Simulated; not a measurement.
WS₂: several calculations on one system

### Relaxation

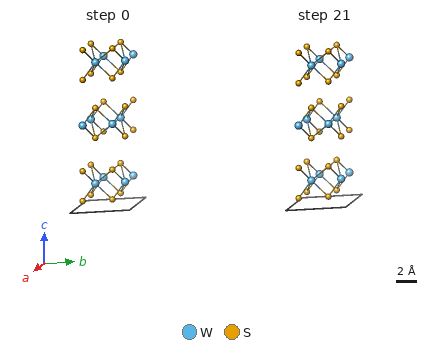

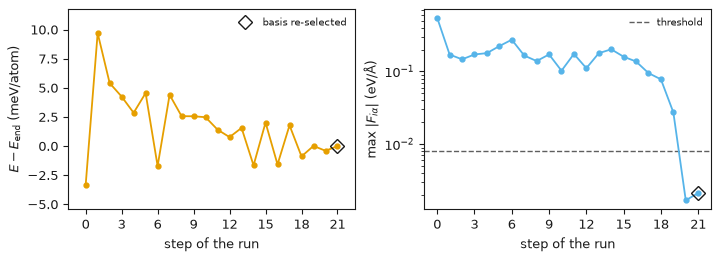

First and last geometry of a relaxation of solid WS2 (set up in P3m1), with the history of the run. Style: ball-and-stick. Shown: the 2 × 2 repeat of the cell, outlined in the plane, without the vacuum, slightly off an axis.

Case: relaxed at 3 GPa.

Level of theory: DFT PBEsol, scalar-relativistic, plane waves, PAW. Set-up: plane-wave cutoff 420 eV; k-point mesh 12 × 12 × 1; occupations gaussian; smearing width 0.02 eV; target pressure 3 GPa; no spin polarisation; cell and atoms relaxed; force threshold 0.008 eV/Å; at most 50 steps.

### Did the run converge, and what did it change?

It converged. The largest moves, 0.34 Å, are those of S atoms. Largest moves by element: S 0.34 Å, W 0.32 Å. In the plane the drawn cell goes a 6.233 → 6.243 Å (+0.2 %), b 6.233 → 6.243 Å (+0.2 %). Near-neighbour distances that change, for instance: S–W 2.377 → 2.391 Å, W–W 3.116 → 3.121 Å. The space group stays P-6m2 (No. 187). After 20 accepted moves (21 points after the start) the energy has risen by 3.4 meV per atom. Largest force component: 0.55 eV/Å at the start, 0.0021 eV/Å at the end. At 1 point the geometry stayed and the basis and grid were re-selected for the new cell (energy shift of 0.4 meV per atom at most each time).

| step | E − E(0), meV/atom | largest force component, eV/Å | note |
| --- | --- | --- | --- |
| 0 | 0.00 | 0.5455 |  |
| 1 | 13.06 | 0.1707 |  |
| 2 | 8.77 | 0.1468 |  |
| 3 | 7.61 | 0.1713 |  |
| 4 | 6.21 | 0.1787 |  |
| 5 | 7.91 | 0.2232 |  |
| 6 | 1.64 | 0.2733 |  |
| 7 | 7.76 | 0.1658 |  |
| 8 | 5.92 | 0.1389 |  |
| 9 | 5.92 | 0.1714 |  |
| 10 | 5.83 | 0.1024 |  |
| 11 | 4.76 | 0.1741 |  |
| 12 | 4.12 | 0.1109 |  |
| 13 | 4.91 | 0.1782 |  |
| 14 | 1.70 | 0.2017 |  |
| 15 | 5.37 | 0.1595 |  |
| 16 | 1.78 | 0.1371 |  |
| 17 | 5.14 | 0.0950 |  |
| 18 | 2.46 | 0.0780 |  |
| 19 | 3.37 | 0.0274 |  |
| 20 | 2.95 | 0.0017 |  |
| 21 | 3.35 | 0.0021 | same geometry, new basis |

Limits of the set-up: without a dispersion correction the spacing of layers or molecules that only dispersion holds together is unreliable.

### Relaxation

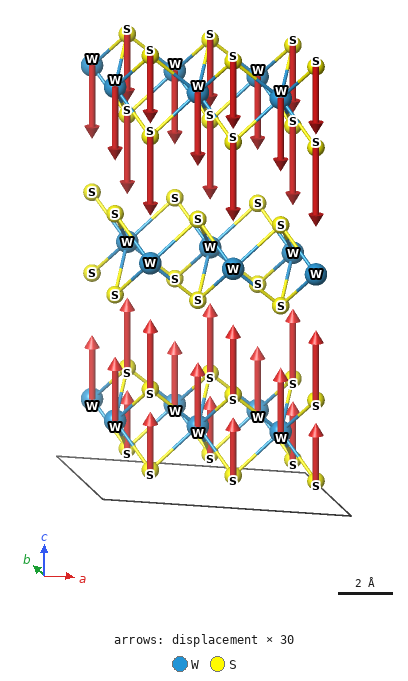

This is a relaxation of crystalline WS₂ (set up in P3m1). The starting structure is drawn; red arrows show the displacements (the part carried along by the change of the cell is left out), magnified 30 times.

Style: ball-and-stick. Shown: the 3 × 2 repeat of the cell, outlined in the plane, without the vacuum, from a free direction.

Computed with DFT PBEsol, scalar-relativistic, plane waves, PAW. (plane-wave cutoff 420 eV; k-point mesh 12 × 12 × 1; occupations gaussian; smearing width 0.02 eV; no spin polarisation; cell and atoms relaxed; force threshold 0.005 eV/Å; at most 80 steps)

What did the optimiser do to the structure, and how much energy did it gain?

Over 3 accepted moves (5 points after the start) the energy falls by 4.9 meV per atom. Largest force component: 0.12 eV/Å at the start, 0.00096 eV/Å at the end. The line search rejected the trial step at point 1 of the run, counted from 0. The SCF was repeated once at an unchanged geometry on a basis and grid sized afresh for the cell, which shifted the energy by 0.1 meV per atom at most. The largest move relative to the cell and the layer's centre is that of an S atom, 0.10 Å along the normal (−c). Largest moves by element: S 0.10 Å, W 0.09 Å. In the plane the drawn cell goes a 9.549 → 9.438 Å (−1.2 %), b 6.366 → 6.292 Å (−1.2 %). Near-neighbour distances that change, for instance: W–W 3.183 → 3.146 Å, S–W 2.410 → 2.399 Å. Within 0.06 Å the space group is P-6m2 at the start and P-6m2 at the end; at a tighter tolerance it can be lower.

Limits of the set-up: without a dispersion correction the spacing of layers or molecules that only dispersion holds together is unreliable.

### A change

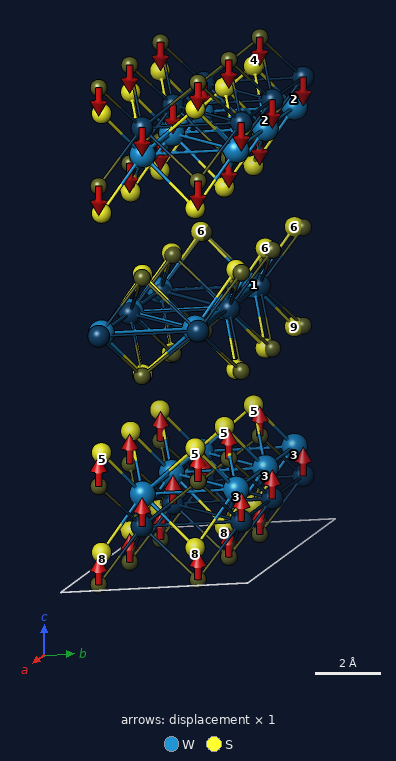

Crystalline WS2, drawn pale, and a changed version of it, drawn solid. The red arrows show how the atoms are displaced (without the part that the change of the cell carries along), at true length. Style: ball-and-stick. Shown: the 3 × 2 repeat of the cell, outlined in the plane, without the vacuum, slightly off an axis.

These are results of an electronic-structure code, DFT PBEsol, scalar-relativistic, plane waves, PAW, not measurements. Set-up: plane-wave cutoff 420 eV; occupations gaussian; smearing width 0.02 eV; no spin polarisation. The k-mesh is chosen for each cell (12×12×1, 12×12×2).

Q: What was done to the structure, and with what result?

A: The crystal is put under a hydrostatic pressure of 30 GPa. Cell and atoms are relaxed at that pressure. It costs 275 meV per atom. (The two runs use different k-meshes.) The pressure goes from 0.0 to 30.0 GPa. In the plane the drawn cell goes a 9.438 → 8.907 Å (−5.6 %), b 6.292 → 5.938 Å (−5.6 %). The largest moves relative to the cell and the layer's centre, 0.96 Å, are those of S atoms. By element the largest moves are S 0.96 Å, W 0.94 Å. Some distances before and after: W–W 3.146 → 2.969 Å, S–W 2.399 → 2.333 to 2.340 Å. The space group stays P-6m2 (No. 187).

Limits of the set-up: without a dispersion correction the spacing of layers or molecules that only dispersion holds together is unreliable.

Time and hardware: 3 of the runs behind this (inputs of 9 atoms) needed 30 s to 1.9 min of wall time each, on 2 to 4 threads of Arm Neoverse V1 or Intel Xeon 6975P-C (Granite Rapids). For example: PBEsol cell relaxation, 47 s on 4 threads. Launch command of the longest: `dft run input.yaml --threads 2 --pin off --max-ram 5120MiB --backend cpu --events-out ev --progress --plain --runs-dir out`. The hosts were shared, and the program was a development build.
